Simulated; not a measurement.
# Band-structure calculation of BiSBr (part 1 of 2)

The run: band-structure calculation of BiSBr (Pnma, 12 atoms in the cell). Method and program: DFT, r2SCAN+rVV10, plane waves, PAW, no spin polarisation.

The structure derives from a Materials Project entry. The geometry comes from this level: r2scan-rvv10.

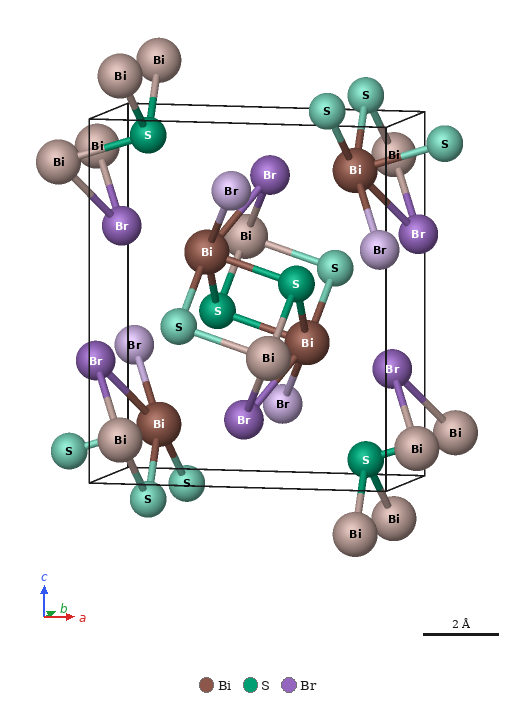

The input geometry (ball-and-stick view of the cell of the calculation, seen slightly off an axis; neighbours outside the cell are drawn fainter).

Results in brief

- outcome: converged
- space group (tolerance 0.01 Å): Pnma (62)
- electrons treated: 112
- free energy: −64425.6784 eV
- Fermi energy: 6.934 eV
- gap on the k-point mesh: 2.31 eV
- pressure: −0.01 GPa
- largest force (length of the vector): 0.009 eV/Å
- hardware: 4 threads of Arm Neoverse V1, 24 GiB of memory available, shared host
- wall time: 49 s (CPU time 3.2 min)
- peak memory: 2.2 GiB

Remarks

Spin–orbit coupling is left out, which matters for Bi.

The input
```yaml
crystal:
  lattice:
    - [8.2325354461, 0.0, 0.0]
    - [0.0, 4.0610003287, 0.0]
    - [0.0, 0.0, 9.8242212636]
  atoms:
    - { symbol: Bi, position: [0.8635649213, 0.25, 0.8679997295] }
    - { symbol: Bi, position: [0.1364350787, 0.75, 0.1320002705] }
    - { symbol: Bi, position: [0.3635649213, 0.25, 0.6320002705] }
    - { symbol: Bi, position: [0.6364350787, 0.75, 0.3679997295] }
    - { symbol: S, position: [0.8343136593, 0.75, 0.0514823385] }
    - { symbol: S, position: [0.6656863407, 0.25, 0.5514823385] }
    - { symbol: S, position: [0.3343136593, 0.75, 0.4485176615] }
    - { symbol: S, position: [0.1656863407, 0.25, 0.9485176615] }
    - { symbol: Br, position: [0.9886542237, 0.25, 0.3254495758] }
    - { symbol: Br, position: [0.5113457763, 0.75, 0.8254495758] }
    - { symbol: Br, position: [0.4886542237, 0.25, 0.1745504242] }
    - { symbol: Br, position: [0.0113457763, 0.75, 0.6745504242] }
kpoints:
  mp_grid: { grid: [4, 8, 4] }
  band_path:
    path:
      - [0.0, 0.0, 0.0]
      - [0.5, 0.0, 0.0]
      - [0.5, 0.5, 0.0]
      - [0.0, 0.5, 0.0]
      - [0.0, 0.0, 0.5]
      - [0.5, 0.0, 0.5]
      - [0.5, 0.5, 0.5]
      - [0.0, 0.5, 0.5]
    npoints: 1
hamiltonian:
  xc: r2scan
  dispersion: rvv10
scf:
  occupations: { method: fermi_dirac, width: 0.03 }
  n_extra_bands: 7
output:
  forces: true
  stress: true
  eigenvalues: true
  write_density: true
  write_potential: true
  elf: true
  volumetric_format: npy
```

Command:
```bash
dft run input.yaml --threads 4 --pin off --max-ram 4608MiB --backend cpu --events-out ev --progress --plain --runs-dir out
```

The program's output
```
scf.n_extra_bands = 7 over 56 filled bands (N_el = 112.0): the run solves 63 bands
Engine: dft, aarch64-unknown-linux-gnu
Pseudopotentials: kind: paw
Pseudopotential: Bi, paw, valence charge 15, recommended cutoff 500 eV (meta_gga), Bi.paw
Pseudopotential: S, paw, valence charge 6, recommended cutoff 500 eV (meta_gga), S.paw
Pseudopotential: Br, paw, valence charge 7, recommended cutoff 500 eV (meta_gga), Br.paw
Functional definition: r2SCAN+rVV10
  parameter k0 = 0.174
  parameter k1 = 0.065
  parameter a1 = 4.9479
  exchange = r2scan_x(k0 = k0, k1 = k1, a1 = a1)
  correlation = r2scan_c + rvv10(11.95, 0.0093)
Crystal: 12 atoms, lattice volume = 328.447 Å³
Basis set: ecut = 500 eV, 8351 PW (Γ), exchange–correlation on 288×144×324 points (64 copies of the dense FFT grid, shifted against one another)
Bands: 63, of which v1, the nominal top of the filled ones, is band 56 counted from 1 (55 counted from 0)
Symmetry: 8 space group operations
Space group: Pnma (ITA 62), of the structure as read, at distance tolerance 6.9e-5 Å
k-points: 45 of 128
Non-local potential: Bi, projectors of the file, l = 0: 2, l = 1: 2, l = 2: 2, l = 3: 2
Non-local potential: S, projectors of the file, l = 0: 2, l = 1: 2, l = 2: 2
Non-local potential: Br, projectors of the file, l = 0: 2, l = 1: 2, l = 2: 2
PAW form: soft (Blöchl's): semilocal exchange-correlation on the pseudo side does not see the compensation charge
rVV10 density: all electrons in the spheres
PAW frozen core: Bi, regenerated for the run's functional (the file was generated under x = pbe(κ = 0.804, μ = 0.2195149727645171), c = pbe(β = 0.06672455060314922))
PAW frozen core: S, regenerated for the run's functional (the file was generated under x = pbe(κ = 0.804, μ = 0.2195149727645171), c = pbe(β = 0.06672455060314922))
PAW frozen core: Br, regenerated for the run's functional (the file was generated under x = pbe(κ = 0.804, μ = 0.2195149727645171), c = pbe(β = 0.06672455060314922))
PAW one-centre angular grid: Bi, 590 points (default); XC on 160 Gauss nodes
PAW one-centre angular grid: S, 302 points (default); XC on 160 Gauss nodes
PAW one-centre angular grid: Br, 302 points (default); XC on 160 Gauss nodes
Initial density: superposition of atomic densities (neutral atoms: chi_scale 0, normalization atom), corrected by the library's trained network
Initial wavefunctions: pseudopotential atomic-orbital guess
Functional: x = r2scan, c = r2scan + rvv10(b = 11.95, C = 0.0093); τ floored in thin density (d = 2e-4 eV/Å³)
SCF iter   1: F=—  HF=-64425.616959 eV  |F-HF|=—  |Δ(HF+E_count)|=         —  Δρ=4.16e-3  dr2=8.55e-2  dr2_τ=4.82e-2  ethr=1.77e-3  ⟨swp⟩=6.6  Hψ=11612  notcnv=0
preconditioner: auto → Resta (q_TF=auto, 2.280 Å⁻¹)  ε∞=4.9  [insulator: Δε(μ)=2.259 eV  Ē_g=8.829 eV  σ=0.030 eV  W_gap=1.00  n_scr=72 (ndim 8)  ℏωp=17.4 eV  f_vac=0.002  D(μ)=0.00/eV (n_scr^D=0)  ε∞_Penn≈4.9]
SCF iter   2: F=—  HF=-64425.678571 eV  |F-HF|=—  |Δ(HF+E_count)|=   6.16e-2  Δρ=2.35e-3  dr2=2.25e-2  dr2_τ=8.13e-4  ethr=7.63e-5  ⟨swp⟩=2.0  Hψ=4987  notcnv=0  defer=101
SCF iter   3: F=—  HF=-64425.678196 eV  |F-HF|=—  |Δ(HF+E_count)|=   3.74e-4  Δρ=6.30e-4  dr2=1.62e-3  dr2_τ=2.18e-4  ethr=2.01e-5  ⟨swp⟩=2.0  Hψ=4018  notcnv=0  defer=101
SCF iter   4: F=—  HF=-64425.678204 eV  |F-HF|=—  |Δ(HF+E_count)|=   7.65e-6  Δρ=1.41e-4  dr2=9.05e-5  dr2_τ=4.93e-6  ethr=1.45e-6  ⟨swp⟩=2.0  Hψ=4097  notcnv=0  defer=101
SCF iter   5: F=—  HF=-64425.678411 eV  |F-HF|=—  |Δ(HF+E_count)|=   2.07e-4  Δρ=4.01e-5  dr2=6.87e-6  dr2_τ=1.91e-7  ethr=8.08e-8  ⟨swp⟩=2.0  Hψ=4379  notcnv=0  defer=101
SCF iter   6: F=—  HF=-64425.678415 eV  |F-HF|=—  |Δ(HF+E_count)|=   3.49e-6  Δρ=9.10e-6  dr2=4.04e-7  dr2_τ=1.41e-8  ethr=6.13e-9  ⟨swp⟩=2.0  Hψ=4344  notcnv=0  defer=101
SCF iter   7: F=-64425.678415 eV  HF=-64425.678415 eV  |F-HF|=2.10e-9  |Δ(HF+E_count)|=   9.39e-8  Δρ=1.72e-6  dr2=1.18e-8  dr2_τ=6.45e-10  ethr=8.93e-11  ⟨swp⟩=16.0  Hψ=26837  notcnv=0
SCF 1 converged in 7 iterations: F = -64425.678415 eV  dr2 = 1.18e-8
  greatest PAW one-centre occupation: 0.989 electrons in one spin orbital (limit 2), on the Bi atom at site 1 (counted from 0), in its partial waves of l = 2
```

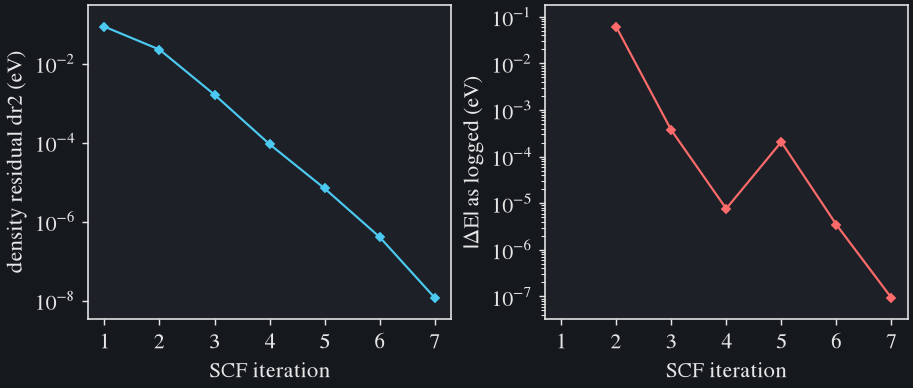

Convergence of the self-consistent field: density residual dr2 and size of the energy change against the SCF iteration. The residual falls at every step.

```
NSCF: frozen V_eff on 8 k-points
SCF converged after 7 iterations
Free energy (F): -64425.678415 eV
Harris-Foulkes:  -64425.678415 eV  (|F-HF|=2.10e-9)
Internal energy: -64425.678415 eV  (E = F + TS)
E sigma→0 (E₀):  -64425.678415 eV
Fermi energy:    6.934261 eV
--- Per-component energies (eV) ---
  E_band       = -651.236012
  E_kinetic    = 2157.656645
  E_local      = -8341.512899  (includes V_loc(G=0)·N_el)
  E_nonlocal   = 2648.929162
  E_hartree    = 2752.894013
  E_xc         = -1912.707708
  E_vxc        = -1458.291496  (∫ρ·V_xc dr)
  E_paw        = -54272.789652  (= ΣΔE_a)
  E_vpaw       = -1246.336919  (= ΣTr[D̂ρ^β])
  E_aug_tail   = -0.000604  (compensation charges beyond the density's cutoff)
  E_vtau       = 82.536320  (kinetic-family band-sum trace: ∫τ·v_τ [+ j·A + Jᵃ·Aᵃ] dr)
  E_ewald      = -7460.577718
  E_core_change = 2.430347  (= ΣΔE_core)
  E_smearing   = -0.000000  (= −TS)
  E_closure    = 0.000000  (closes the sum)
  Σ components = -64425.678415   (vs F -64425.678415, Δ=0.00e0)
--- Forces (eV/Å), atoms counted from 1 ---
  atom   1  Bi     0.00483467     0.00000000    -0.00296013
  atom   2  Bi    -0.00483467     0.00000000     0.00296013
  atom   3  Bi     0.00483467     0.00000000     0.00296013
  atom   4  Bi    -0.00483467     0.00000000    -0.00296013
  atom   5  S      0.00056174    -0.00000000     0.00172200
  atom   6  S     -0.00056174    -0.00000000     0.00172200
  atom   7  S      0.00056174    -0.00000000    -0.00172200
  atom   8  S     -0.00056174    -0.00000000    -0.00172200
  atom   9  Br     0.00923235     0.00000000     0.00214701
  atom  10  Br    -0.00923235    -0.00000000     0.00214701
  atom  11  Br     0.00923235    -0.00000000    -0.00214701
  atom  12  Br    -0.00923235     0.00000000    -0.00214701
  max |Σ_I F_I| component: 1.08e-17 eV/Å
--- Stress (GPa, compression-positive) ---
       -0.036040       0.000000       0.000000
        0.000000      -0.023738       0.000000
        0.000000       0.000000       0.033498
  P = ⅓ Tr σ = -0.0088 GPa (-0.088 kbar)
--- Band table (eV; the first three rows and the last of 45) ---
  k-point 0: bands = ["-17.2946", "-17.2925", "-17.2849", "-17.2845", "-17.2741", "-17.2739", "-17.2732", "-17.2728", "-17.2639", "-17.2620", "-17.2446", "-17.2443", "-17.2261", "-17.2252", "-17.2236", "-17.2225", "-17.2142", "-17.2126", "-17.2024", "-17.2020", "-9.0165", "-8.4914", "-8.4854", "-8.2740", "-7.8604", "-7.4171", "-6.2250", "-6.0221", "-4.1097", "-4.0880", "-2.6779", "-1.8537", "1.9199", "2.2977", "2.7326", "2.9189", "2.9414", "3.2530", "3.3326", "3.3348", "4.1137", "4.3543", "4.3898", "4.4047", "4.4081", "4.4934", "4.5254", "4.7249", "4.7806", "4.8428", "4.9464", "4.9583", "5.0615", "5.3553", "5.5013", "5.7320", "8.1545", "8.5145", "8.9956", "9.1785", "9.4029", "9.4479", "9.5395"]
  k-point 1: bands = ["-17.2943", "-17.2929", "-17.2848", "-17.2846", "-17.2741", "-17.2740", "-17.2732", "-17.2728", "-17.2636", "-17.2622", "-17.2446", "-17.2444", "-17.2259", "-17.2254", "-17.2234", "-17.2227", "-17.2139", "-17.2128", "-17.2023", "-17.2021", "-8.9660", "-8.6306", "-8.4354", "-8.3038", "-7.7489", "-7.4533", "-6.1944", "-6.0510", "-4.1283", "-4.1170", "-2.5440", "-1.9653", "1.9271", "2.2058", "2.7906", "3.0085", "3.1265", "3.1491", "3.2779", "3.4130", "4.1447", "4.2017", "4.2076", "4.3380", "4.3472", "4.5984", "4.6349", "4.7056", "4.7169", "4.7697", "4.9504", "4.9886", "5.1428", "5.4916", "5.6319", "5.6706", "8.1100", "8.5642", "8.7226", "9.1883", "9.2939", "9.4491", "9.5680"]
  k-point 2: bands = ["-17.2936", "-17.2936", "-17.2847", "-17.2847", "-17.2741", "-17.2741", "-17.2730", "-17.2730", "-17.2629", "-17.2629", "-17.2445", "-17.2445", "-17.2256", "-17.2256", "-17.2231", "-17.2231", "-17.2133", "-17.2133", "-17.2022", "-17.2022", "-8.8244", "-8.8244", "-8.3711", "-8.3711", "-7.5699", "-7.5699", "-6.1218", "-6.1218", "-4.1454", "-4.1454", "-2.2447", "-2.2447", "2.0293", "2.0293", "2.9493", "2.9493", "3.1724", "3.1724", "3.4204", "3.4204", "4.0531", "4.0531", "4.2397", "4.2397", "4.3378", "4.3378", "4.7085", "4.7085", "4.8558", "4.8558", "4.9162", "4.9162", "5.3811", "5.3811", "5.7171", "5.7171", "8.2096", "8.2096", "8.9742", "8.9742", "9.2653", "9.2653", "9.6386"]
  k-point 44: bands = ["-17.3019", "-17.3019", "-17.3019", "-17.3019", "-17.2601", "-17.2601", "-17.2601", "-17.2601", "-17.2486", "-17.2486", "-17.2486", "-17.2486", "-17.2315", "-17.2315", "-17.2315", "-17.2315", "-17.2010", "-17.2010", "-17.2010", "-17.2010", "-8.1586", "-8.1586", "-8.1586", "-8.1586", "-6.5624", "-6.5624", "-6.5624", "-6.5624", "-3.8883", "-3.8883", "-3.8883", "-3.8883", "1.5965", "1.5965", "1.5965", "1.5965", "2.6886", "2.6886", "2.6886", "2.6886", "3.4959", "3.4959", "3.4959", "3.4959", "4.3352", "4.3352", "4.3352", "4.3352", "4.6471", "4.6471", "4.6471", "4.6471", "5.2546", "5.2546", "5.2546", "5.2546", "9.3892", "9.3892", "9.3892", "9.3892", "10.0304", "10.0304", "10.0304"]
```
